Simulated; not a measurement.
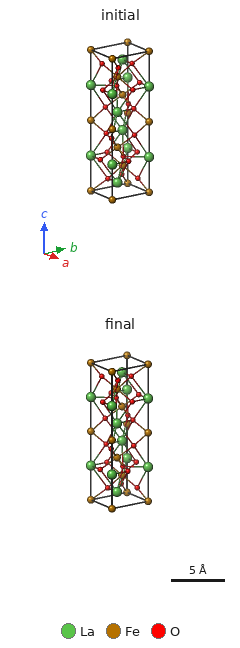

The structure of a crystal of LaFeO3 (set up in R-3c) (coarse preliminary run) before (top) and after (bottom) a relaxation, at one scale.

A ball-and-stick model of the conventional cell (3 times the calculation's cell), seen slightly off an axis. Lengths and directions refer to the drawn axes.

The calculation used DFT PBE, scalar-relativistic, plane waves, PAW. Settings: plane-wave cutoff 420 eV; k-point mesh 6 × 6 × 6; occupations gaussian; smearing width 0.1 eV; collinear spin; cell and atoms relaxed; force threshold 0.05 eV/Å; at most 80 steps.

Question: What changed between the two?

Answer: The largest moves relative to the cell, 0.006 Å, are those of O atoms. Fe and La stay in place. Cell: a = b 5.647 → 5.554 Å (−1.7 %), c 13.728 → 13.335 Å (−2.9 %). Volume −6.1 %. Near-neighbour distances that change, for instance: Fe–La 3.432 → 3.334 Å, La–O 2.828 → 2.760 Å, La–O 2.497 → 2.449 Å, Fe–O 2.018 → 1.978 Å. The space group stays R-3c (No. 167). The energy falls by 0.235 eV per cell of the calculation in 3 accepted moves (4 points after the start). The largest force component goes from 0.14 to 0.0095 eV/Å. Pressure: −8.91 GPa at the start and −0.39 GPa at the end. At 1 point the geometry stayed and the basis and grid were re-selected for the new cell (energy shift of 20.8 meV per cell of the calculation at most each time).

The PBE cell relaxation behind this (10 atoms in its input) took 31 s on 8 threads of Arm Neoverse V2, with a peak memory of 0.96 GiB. Launch command: `dft run input.yaml --threads 8 --pin off --max-ram 14336MiB --backend cpu --events-out ev --progress --plain --runs-dir out`. The host was shared with other jobs. The program was a development build.
